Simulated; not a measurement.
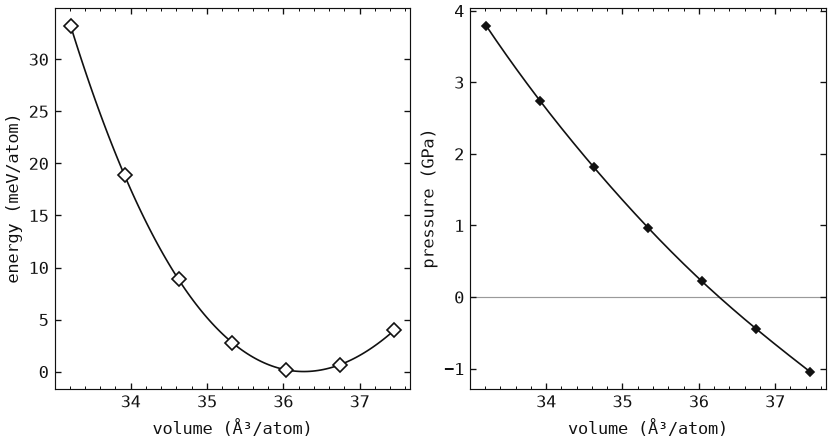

The plot gives the computed energy and pressure against volume for CdTe, space group P6_3mc (No. 186).

The given structure:
```yaml
crystal:
  lattice:
    - [4.63327, 0.00000, 0.00000]
    - [-2.31663, 4.01253, 0.00000]
    - [0.00000, 0.00000, 7.60243]
  atoms:
    - { symbol: Te, position: [0.66667, 0.33333, 0.87464] }
    - { symbol: Te, position: [0.33333, 0.66667, 0.37464] }
    - { symbol: Cd, position: [0.66667, 0.33333, 0.50036] }
    - { symbol: Cd, position: [0.33333, 0.66667, 0.00036] }
```

How it was computed, with an electronic-structure code: plane-wave DFT, no spin polarisation; energies at scaled volumes of the given cell, shape and fractions fixed, counted from the fit's minimum, third-order Birch-Murnaghan fit. Level: PBE.

k mesh 7×7×4; occupations Fermi–Dirac; smearing width 0.05 eV; potentials built-in PAW; wave cutoff 420 eV; density cutoff 1680 eV.

Question: Give the fitted equation-of-state parameters.

Answer: A third-order Birch–Murnaghan fit gives V0 = 36.27 Å³/atom, B0 = 34.9 GPa and B′ = 4.8.

Question: What does the pressure do across the range?

Answer: It falls from 3.79 GPa at volume 33.21 Å³/atom to −1.04 GPa at 37.45 Å³/atom, and changes sign near 36.28 Å³/atom.

Caveats: the atomic fractions, and in a volume scan the shape, are frozen while scaling, which makes layered, chain and framework solids too stiff.

The computed values:

| volume (Å³/atom) | energy (meV/atom) | pressure (GPa) |
| --- | --- | --- |
| 33.21 | 33.22 | 3.79 |
| 33.92 | 18.85 | 2.74 |
| 34.63 | 8.86 | 1.81 |
| 35.33 | 2.76 | 0.97 |
| 36.04 | 0.16 | 0.22 |
| 36.75 | 0.67 | −0.44 |
| 37.45 | 3.97 | −1.04 |

Time and hardware: the PBE equation of state behind this (4 atoms in its input) took 56 s on 2 threads of Arm Neoverse V1. The host was shared, and the program was a development build.
